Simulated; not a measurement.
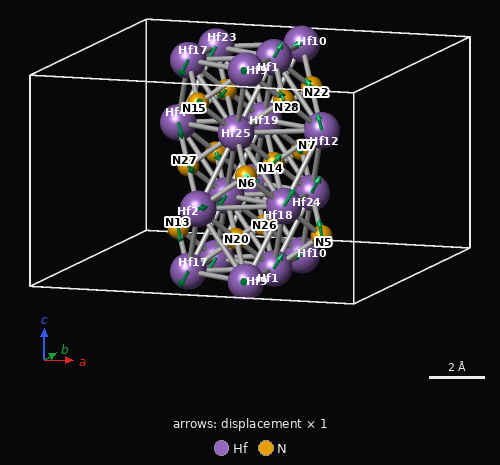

This is a relaxation of a wire of composition HfN. The starting structure is drawn; green arrows show the displacements (the part carried along by the change of the cell is left out), at their true length.

Style: ball-and-stick. Shown: the cell of the calculation, with the vacuum cut short, slightly off an axis.

Case: wire along [1 1 1], 28 atoms a period.

Level of theory: DFT PBE, scalar-relativistic, plane waves, PAW. Settings: plane-wave cutoff 420 eV; k-point mesh 1 × 1 × 7; occupations gaussian; smearing width 0.05 eV; no spin polarisation; cell relaxed at fixed a, b, alpha, beta, gamma; force threshold 0.02 eV/Å; at most 45 steps.

Question: Describe the change and its energy.

Answer: The largest moves relative to the centre of the atoms, 0.79 Å, are those of Hf atoms. Largest moves by element: Hf 0.79 Å, N 0.64 Å. Along the periodic axis the drawn cell goes c 7.877 → 8.380 Å (+6.4 %). Near-neighbour distances that change, for instance: Hf–N 2.274 → 3.442 Å, Hf–Hf 3.216 → 4.162 Å, Hf–Hf 3.216 → 4.030 Å, Hf–N 2.274 → 3.059 Å. Near contacts open, among them: Hf–N (2.27 → 3.06 Å), Hf–N (2.27 → 3.44 Å). Bond angles that change, for instance: Hf–N–Hf 90.0° → 117.1°, Hf–N–Hf 180.0° → 154.2°, Hf–N–Hf 90.0° → 110.9°. The energy falls by 9.070 eV per cell of the calculation in 14 accepted moves (17 points after the start). Largest force component: 3.1 eV/Å at the start, 0.011 eV/Å at the end. The line search rejected the trial step at point 9 of the run, counted from 0. At 2 points the geometry stayed and the basis and grid were re-selected for the new cell (energy shift of 89.6 meV per cell of the calculation at most each time). The run took 12 min on 4 threads of Intel(R) Xeon(R) 6975P-C (Granite Rapids), with other jobs on the host, peak memory 7.7 GiB.
